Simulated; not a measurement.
## Electronic structure of Al2Cu in real space

The calculation's input:

```
crystal:
  lattice:
    - [4.0841721965, 0.0, 0.0]
    - [0.0, 4.0841721965, 2.8463947513]
    - [0.0, -4.0841721965, 2.8463947513]
  atoms:
    - { symbol: Al, position: [0.5, 0.7485522281, 0.7514477719] }
    - { symbol: Al, position: [0.5, 0.2485522281, 0.2514477719] }
    - { symbol: Al, position: [0.0, 0.5061211915, -0.0061211915] }
    - { symbol: Al, position: [0.0, 0.0061211915, 0.4938788085] }
    - { symbol: Cu, position: [0.0, -0.0019843271, 1.0019843271] }
    - { symbol: Cu, position: [0.0, 0.4980156729, 0.5019843271] }
basis:
  ecutwfc: 420
kpoints:
  mp_grid: { grid: [12, 10, 10] }
hamiltonian:
  xc: pbesol
scf:
  occupations: { method: gaussian, width: 0.15 }
output:
  forces: true
  stress: true
  eigenvalues: true
  write_density: true
  write_potential: true
  elf: true
  volumetric_format: npy
```

Run with:

```sh
dft run input.yaml --threads 2 --pin off --max-ram 5120MiB --backend cpu --events-out ev --progress --plain --runs-dir out
```

Space group Pmm2; a cell that goes back to a database of computed crystals (as listed there, or changed since), not necessarily the ambient phase; not relaxed (largest force 0.6 eV/Å); computed without spin polarisation.

These are results of DFT PBEsol, scalar-relativistic, plane waves, PAW, not measurements.

In a PAW calculation such maps are meaningful between the atoms, not at the nuclei.

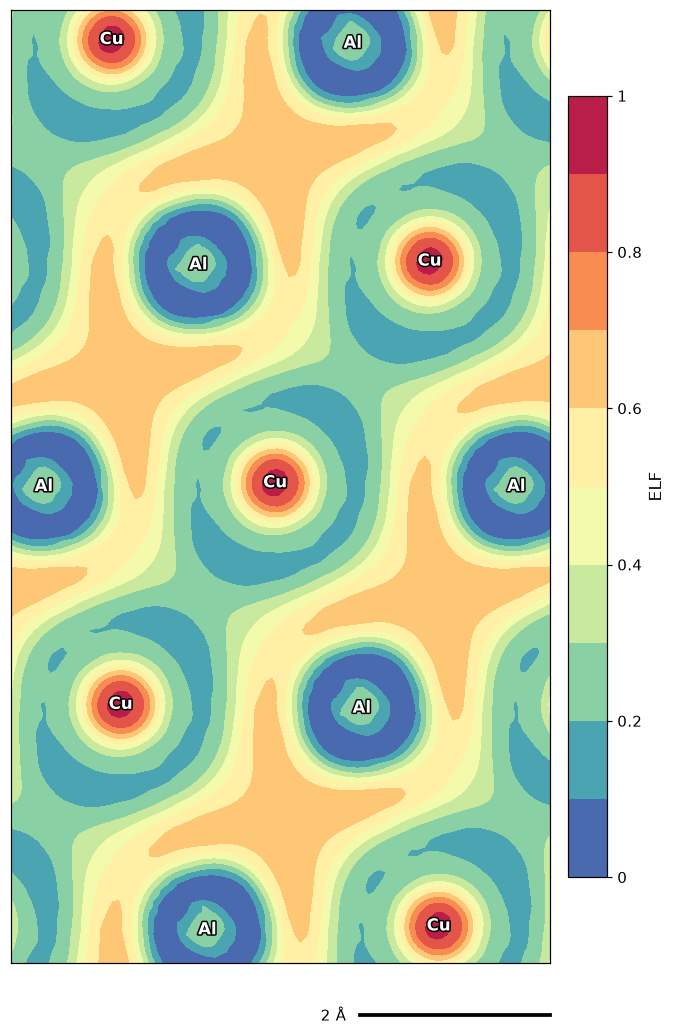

Figure 1. ELF on the (100) plane of the calculation cell.

Question: What do the fields say about this system?

Answer: Atoms in the plane: Al and Cu. Al–Cu (2.44 Å): the ELF peaks at about 0.65 between the atoms. Al–Cu (2.54 Å): the ELF peaks at about 0.65 between the atoms. The features right at Cu lie inside the PAW spheres, where the map follows smoothed inner orbitals and isn't to be read closely.

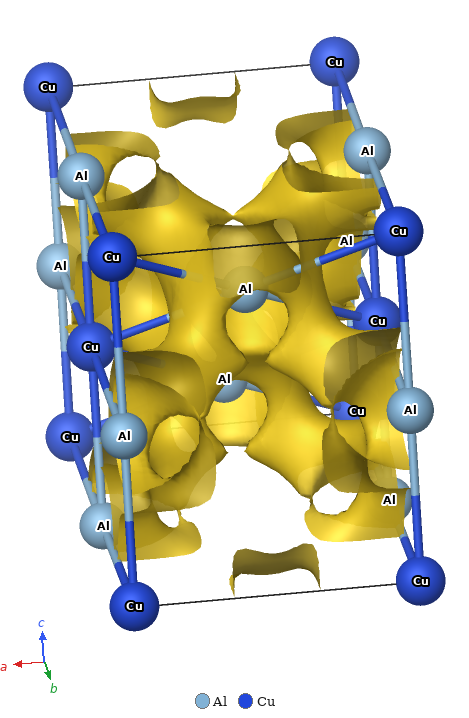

Figure 2. Isosurface of the ELF at 0.55 (yellow), seen at an oblique angle. Only the valence region is drawn (cores and ρ < 0.01 e/Å³ removed). Sticks mark near contacts.

Question: Where are the electrons localised?

Answer: At this value the surface marks out one network that runs through the whole crystal, counted in one cell of 6 atoms. Any copies at cell faces, edges or corners count once. Profiles from the grid: Al–Cu (2.49 Å): the ELF peaks at about 0.65 between the atoms.

Question: Does the calculation make it a metal, or give it a gap?

Answer: It is metallic or semimetallic at this level of theory: no gap opens.

Cost: the PBEsol single point behind this (6 atoms in its input) needed 44 s of wall time on 2 threads of Arm Neoverse V1, with a peak memory of 0.68 GiB. The host was shared with other jobs. The program was a development build.
